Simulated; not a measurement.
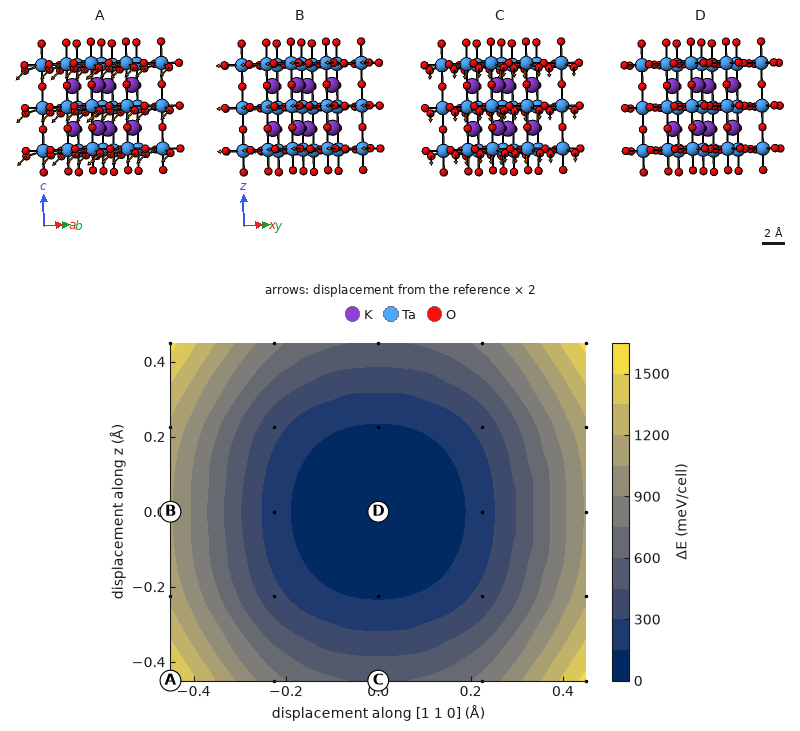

A scan of solid KTaO$_{3}$ (Pm-3m): an O atom (one in each cell of 5 atoms) is moved over the plane of the Cartesian directions [1 1 0] and z, all else fixed. The map is interpolated between the computed points (dots). The lettered frames are marked on it. A ball-and-stick model of the cell of the calculation, repeated 2 × 2 × 2 with one cell outlined, seen nearly along the normal of the scanned plane, with a slight tilt. Orange arrows: displacements from the reference.

Level of theory: DFT r2SCAN, scalar-relativistic, plane waves, PAW. Set-up: plane-wave cutoff 500 eV; k-point mesh 6 × 6 × 6; occupations gaussian; smearing width 0.05 eV; no spin polarisation. Energies (free energies at the smearing named) are counted from the cell as listed in its source, which wasn't relaxed.

> What does the map show?

In pairs of (displacement along [1 1 0] (Å); displacement along z (Å)): the lowest computed point lies at (0.000, 0.000) (0 meV/cell), the highest at (−0.450, −0.450), (0.450, 0.450), (0.450, −0.450), (−0.450, 0.450) (1549 meV/cell).  Over the ranges scanned the energy rises more along the first axis, the displacement along [1 1 0]. The frames lie at A (−0.450, −0.450): 1549 meV/cell, B (−0.450, 0.000): 1065 meV/cell, C (0.000, −0.450): 587 meV/cell, D (0.000, 0.000): 0 meV/cell.

Time and hardware: 9 of the runs behind this (r2SCAN single point; inputs of 5 atoms) needed 7.1 to 46 s of wall time each (median 42 s), on one thread of Arm Neoverse V1. Launch command: `dft run input.yaml --threads 1 --pin off --max-ram 2560MiB --backend cpu --events-out ev --progress --plain --runs-dir out`. The hosts were shared with other jobs. The program was a development build.
